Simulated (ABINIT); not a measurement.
Optical-spectrum calculation of Ga (part 1 of 2)

The run: optical-spectrum calculation of Ga (I4/mmm, 1 atom in the cell). Method and program: Kohn-Sham DFT of a periodic cell, LDA, PseudoDojo NC SR LDA v0.4.1 standard, no spin polarisation (ABINIT 10.8.3).

The structure derives from a Materials Project entry.

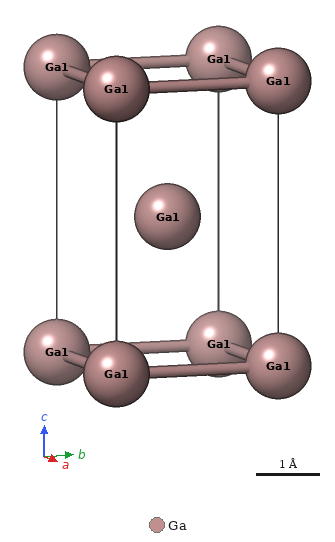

**Figure 1.** The structure as given in the input (ball-and-stick view of the cell 2 times as large as that of the calculation, set on its symmetry axes, seen slightly off an axis; atoms are numbered from 1 in the order of the input). An atom can appear more than once, as a periodic image.

**Key numbers**

```json
{"quantity": "outcome", "value": "converged"}
{"quantity": "space group (tolerance 0.01 Å)", "value": "I4/mmm (139)"}
{"quantity": "electrons treated", "value": "13"}
{"quantity": "free energy", "value": "−2077.9318 eV"}
{"quantity": "Fermi energy", "value": "5.835 eV"}
{"quantity": "gap on the k-point mesh", "value": "none (metallic)"}
{"quantity": "pressure", "value": "−1.96 GPa"}
{"quantity": "largest force (length of the vector)", "value": "under 0.001 eV/Å"}
{"quantity": "hardware", "value": "4 threads of AMD EPYC (Zen 3), 16 GiB of memory available, shared host"}
{"quantity": "wall time", "value": "3.5 min (CPU time 13 min)"}
{"quantity": "peak memory", "value": "4.7 GiB"}
```

**Remarks**

Further notes kept with the run: Slow version without MPI-IO support. Processors send data to master. Points of doubt noted for this run: no intraband term.

**Input file**
```
ndtset 3

pp_dirpath "./"
pseudos "Ga.upf"

acell 3.029005654 3.029005654 3.029005654 Angstrom
rprim
    -0.4570472550     0.4570472550     0.7630305455
     0.4570472550    -0.4570472550     0.7630305455
     0.4570472550     0.4570472550    -0.7630305455
ntypat 1
znucl 31
natom 1
typat 1
xred
            0.0            0.0            0.0

ecut 40.0

ngkpt 20 20 20
nshiftk 1
shiftk 0.0 0.0 0.0
istwfk *1

ixc 7

occopt 4
tsmear 0.136 eV

nstep 80

iomode 3
prteig 0
prtebands 0

nband1 11
tolvrs1 1.0e-12
prtden1 1
prtwf1 0
kptopt1 1

iscf2 -3
getden2 1
nband2 16
nbdbuf2 4
tolwfr2 1.0e-12
nstep2 120
prtden2 0
kptopt2 1

optdriver3 8
wfk_task3 "wfk_optics_fullbz"
getwfk3 2
nband3 12
kptopt3 1
prtevk3 1
inclvkb3 2
```

**File optic.abi**
```
&FILES
 ddkfile_1 = 'runo_DS3_1_EVK.nc',
 ddkfile_2 = 'runo_DS3_2_EVK.nc',
 ddkfile_3 = 'runo_DS3_3_EVK.nc',
 wfkfile = 'runo_DS3_WFK.nc'
/
&PARAMETERS
 broadening = 0.003675,
 domega = 0.002,
 maxomega = 0.8,
 scissor = 0.000000,
 tolerance = 0.002
/
&COMPUTATIONS
 num_lin_comp = 2,
 lin_comp = 11,33,
 num_nonlin_comp = 0
/
```

Launch command:
```bash
mpirun --bind-to none -np 4 abinit run.abi > log 2>&1
optic optic.abi > optic.log 2>&1
```

**Log**
```
.Version 10.8.3 of ABINIT
 DATASET    1 : space group I4/m m m (#139); Bravais tI (body-center tetrag.)
================================================================================
 Values of the parameters that define the memory need for DATASET  1.
     intxc =       0    ionmov =       0      iscf =       7    lmnmax =       6
     lnmax =       6     mgfft =      36  mpssoang =       3    mqgrid =    3001
     natom =       1  nloc_mem =       1    nspden =       1   nspinor =       1
    nsppol =       1      nsym =      16    n1xccc =    2501    ntypat =       1
    occopt =       4   xclevel =       1
       mpw =        1484          nfft =       46656          nkpt =         641
================================================================================
================================================================================

 DATASET    2 : space group I4/m m m (#139); Bravais tI (body-center tetrag.)
================================================================================
 Values of the parameters that define the memory need for DATASET  2.
     intxc =       0    ionmov =       0      iscf =      -3    lmnmax =       6
     lnmax =       6     mgfft =      36  mpssoang =       3    mqgrid =    3001
     natom =       1  nloc_mem =       1    nspden =       1   nspinor =       1
    nsppol =       1      nsym =      16    n1xccc =    2501    ntypat =       1
    occopt =       4   xclevel =       1
       mpw =        1484          nfft =       46656          nkpt =         641
================================================================================
================================================================================

 DATASET    3 : space group I4/m m m (#139); Bravais tI (body-center tetrag.)
================================================================================
 Values of the parameters that define the memory need for DATASET  3.
     intxc =       0    ionmov =       0      iscf =       7    lmnmax =       6
     lnmax =       6     mgfft =      36  mpssoang =       3    mqgrid =    3001
     natom =       1  nloc_mem =       1    nspden =       1   nspinor =       1
    nsppol =       1      nsym =      16    n1xccc =    2501    ntypat =       1
    occopt =       4   xclevel =       1
       mpw =        1484          nfft =       46656          nkpt =         641
================================================================================
================================================================================

--------------------------------------------------------------------------------
------------- Echo of variables that govern the present computation ------------
--------------------------------------------------------------------------------
 -outvars: echo values of preprocessed input variables --------
            acell      5.7239911199E+00  5.7239911199E+00  5.7239911199E+00 Bohr
              amu      6.97230000E+01
             ecut      4.00000000E+01 Hartree
           getden1          0
           getden2          1
           getden3          0
           getwfk1          0
           getwfk2          0
           getwfk3          2
             iscf1          7
             iscf2         -3
             iscf3          7
                       outvar_i_n : Printing only first  50 k-points.
              ixc           7
           jdtset        1    2    3
                       outvar_i_n : Printing only first  50 k-points.
         kptrlatt       20    0    0      0   20    0      0    0   20
          kptrlen      1.04645377E+02
            natom           1
            nband1         11
            nband2         16
            nband3         12
           nbdbuf1          0
           nbdbuf2          4
           nbdbuf3          0
           ndtset           3
            ngfft          36      36      36
             nkpt         641
            nstep1         80
            nstep2        120
            nstep3         80
             nsym          16
           ntypat           1
                       prtocc : prtvol=0, do not print more k-points.
                       prtocc : prtvol=0, do not print more k-points.
                       prtocc : prtvol=0, do not print more k-points.
           occopt           4
        optdriver1          0
        optdriver2          0
        optdriver3          8
           prtden1          1
           prtden2          0
           prtden3          1
        prtebands           0
           prteig           0
           prtevk1          0
           prtevk2          0
           prtevk3          1
            prtwf1          0
            prtwf2          1
            prtwf3          1
            rprim     -4.5704725500E-01  4.5704725500E-01  7.6303054550E-01
                       4.5704725500E-01 -4.5704725500E-01  7.6303054550E-01
                       4.5704725500E-01  4.5704725500E-01 -7.6303054550E-01
          spgroup         139
           tolvrs1     1.00000000E-12
           tolvrs2     0.00000000E+00
           tolvrs3     0.00000000E+00
           tolwfr1     0.00000000E+00
           tolwfr2     1.00000000E-12
           tolwfr3     0.00000000E+00
           tsmear      4.99790782E-03 Hartree
            typat      1
         wfk_task1          0
         wfk_task2          0
         wfk_task3          7
                       outvars : Printing only first  50 k-points.
            znucl       31.00000

================================================================================

 chkinp: Checking input parameters for consistency, jdtset=   1.

 chkinp: Checking input parameters for consistency, jdtset=   2.

 chkinp: Checking input parameters for consistency, jdtset=   3.

================================================================================
== DATASET  1 ==================================================================

--- !DatasetInfo
iteration_state: {dtset: 1, }
dimensions: {natom: 1, nkpt: 641, mband: 11, nsppol: 1, nspinor: 1, nspden: 1, mpw: 1484, }
cutoff_energies: {ecut:  40.0, pawecutdg:  -1.0, }
electrons: {nelect:   1.30000000E+01, charge:   0.00000000E+00, occopt:   4.00000000E+00, tsmear:   4.99790782E-03, }
meta: {optdriver: 0, ionmov: 0, optcell: 0, iscf: 7, paral_kgb: 0, }
...

 Exchange-correlation functional for the present dataset will be:
  LDA: Perdew-Wang 92 LSD fit to Ceperley-Alder data - ixc=7
  J.P.Perdew and Y.Wang, PRB 45, 13244 (1992)

 Real(R)+Recip(G) space primitive vectors, cartesian coordinates (Bohr,Bohr^-1):
 R(1)= -2.6161344  2.6161344  4.3675801  G(1)=  0.0000000  0.1911217  0.1144799
 R(2)=  2.6161344 -2.6161344  4.3675801  G(2)=  0.1911217  0.0000000  0.1144799
 R(3)=  2.6161344  2.6161344 -4.3675801  G(3)=  0.1911217  0.1911217  0.0000000
 Unit cell volume ucvol=  1.1956966E+02 bohr^3
 Angles (23,13,12)=  1.25606528E+02  1.25606528E+02  8.05358051E+01 degrees

 getcut: wavevector=  0.0000  0.0000  0.0000  ngfft=  36  36  36
         ecut(hartree)=     40.000   => boxcut(ratio)=   2.21111

 getcut : COMMENT -
  Note that boxcut > 2.2 ; recall that boxcut=Gcut(box)/Gcut(sphere) = 2
  is sufficient for exact treatment of convolution.
  Such a large boxcut is a waste : you could raise ecut
  e.g. ecut=   48.890045 Hartrees makes boxcut=2

--- Pseudopotential description ------------------------------------------------
- pspini: atom type   1  psp file is ./Ga.upf
  31.00000  13.00000  180309                  znucl, zion, pspdat
12 -1012 2 -1 1858                            pspcod,pspxc,lmax,lloc,mmax
     nproj     2     2     2

   3.19589803E+02                                ecore*ucvol(ha*bohr**3)
--------------------------------------------------------------------------------

================================================================================

--- !BeginCycle
iteration_state: {dtset: 1, }
solver: {iscf: 7, nstep: 80, nline: 4, wfoptalg: 0, }
tolerances: {tolvrs: 1.00E-12, }
...

     iter   Etot(hartree)      deltaE(h)  residm     vres2
 ETOT  1  -76.112079235830    -7.611E+01 7.845E-01 2.392E+00
 ETOT  2  -76.362090083717    -2.500E-01 9.098E-02 2.789E+00
 ETOT  3  -76.362460782791    -3.707E-04 1.480E-02 7.291E-01
 ETOT  4  -76.362585003508    -1.242E-04 2.609E-03 9.985E-04
 ETOT  5  -76.362585090786    -8.728E-08 3.350E-03 1.435E-04
 ETOT  6  -76.362585118215    -2.743E-08 1.274E-03 9.792E-07
 ETOT  7  -76.362585118381    -1.661E-10 9.719E-04 4.935E-08
 ETOT  8  -76.362585118387    -6.622E-12 4.741E-04 4.102E-10
 ETOT  9  -76.362585118386     1.165E-12 3.265E-04 1.402E-13

 At SCF step    9       vres2   =  1.40E-13 < tolvrs=  1.00E-12 =>converged.

 Cartesian components of stress tensor (hartree/bohr^3)
  sigma(1 1)=  5.61231579E-05  sigma(3 2)=  0.00000000E+00
  sigma(2 2)=  5.61231579E-05  sigma(3 1)=  0.00000000E+00
  sigma(3 3)=  8.73061820E-05  sigma(2 1)=  0.00000000E+00
```
